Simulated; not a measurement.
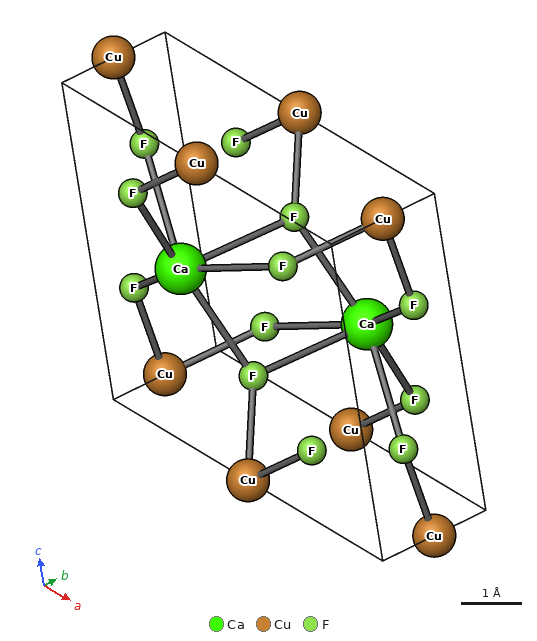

Crystal structure, ball-and-stick style, seen slightly off an axis. The frame is the cell (the run's own, in a reduced setting); atoms at its boundary are shown with their periodic copies.

```
CELL_PARAMETERS angstrom
5.37874 0.00000 0.00000
0.00000 5.37874 0.00000
-2.68937 -2.68937 5.16167
ATOMIC_POSITIONS crystal
Ca 0.25000 0.25000 0.50000
Ca 0.75000 0.75000 0.50000
Cu 0.00000 0.50000 0.00000
Cu 0.50000 0.00000 0.00000
F 0.30380 0.80380 0.25620
F 0.45240 0.30380 0.25620
F 0.95240 0.45240 0.25620
F 0.80380 0.95240 0.25620
F 0.54760 0.69620 0.74380
F 0.69620 0.19620 0.74380
F 0.19620 0.04760 0.74380
F 0.04760 0.54760 0.74380
```

Electronic-structure method: unnamed code, DFT, PAW plane waves, PBE+U. Parameters: wavefunction cutoff 420 eV, k-points about 0.33 Å⁻¹ apart, Fermi-Dirac smearing of 0.1 eV, U = 5.47 eV and J = 0.97 eV on Cu d, collinear spins.

Predict the magnetic state of this cell.

In the lowest state found: ferromagnetic (within this cell). Site moments: 2 Cu +0.8 μB. The net spin moment of the whole cell is 2.0 μB, including what lies between the atoms and on sites without an arrow.

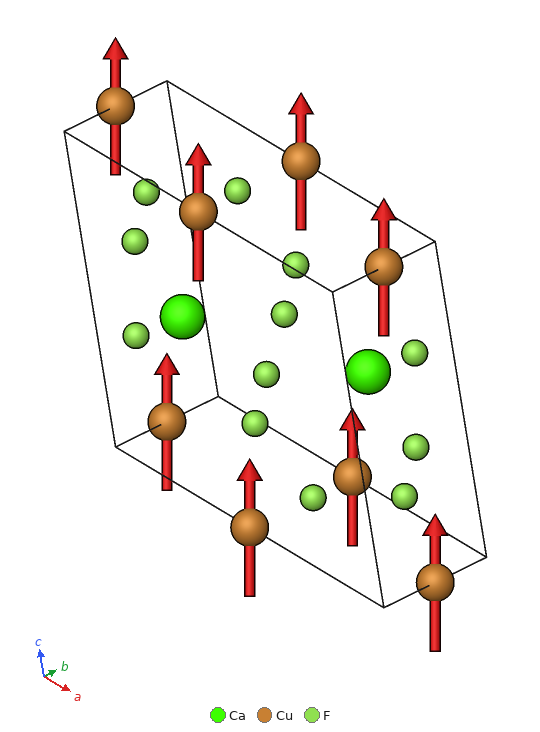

Arrows are the site magnetic moments above 0.25 μB (those induced on non-metal atoms are left out); longer means larger, and red and blue are up and down (without spin-orbit coupling the axis itself is arbitrary).

Where the cell comes from: a structure as deposited in the Crystallography Open Database, scaled to 100.1 % of the listed volume. No relaxation was applied. The program was used for an electronic-structure calculation on it.

At this level of theory the cell isn't at rest (compressed, at 6 GPa), so its distances can differ from those at equilibrium, the more so the softer the solid, and its magnetic state may change on relaxation.

Run time: the run behind this (12 atoms in its input) needed 97 s of wall time on 2 threads (processor not recorded). The program was a development build.
